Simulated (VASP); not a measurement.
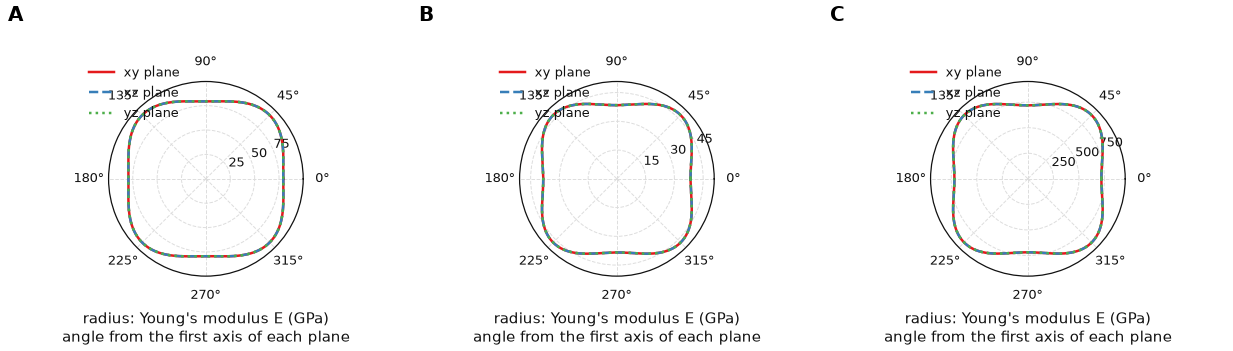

Each panel shows the Young's modulus as a function of direction in the xy, xz and yz planes for one of these solids: BN, F-43m (No. 216), 6.0 Å³/atom; Ge, Fd-3m (No. 227), 24.0 Å³/atom; NaH, Fm-3m (No. 225), 14.1 Å³/atom.

Calculation (VASP 6.6.1): plane-wave DFT, no spin polarisation; elastic constants in Voigt order on the axes of the given cell. Level: PBE.

Which panel belongs to which solid?

Answer. A is Ge (E along x, y, z: 79.3, 79.3, 79.3 GPa); B is NaH (E along x, y, z: 38.4, 38.4, 38.4 GPa); C is BN (E along x, y, z: 719, 719, 719 GPa).

Timing: 3 timed runs behind this (PBE elastic-constant) took 2.6 to 6.4 min of wall time each, on one MPI rank of Intel Xeon 6975P-C (Granite Rapids) or Intel Xeon Platinum 8175M (Skylake/Cascade Lake). Shared hosts.
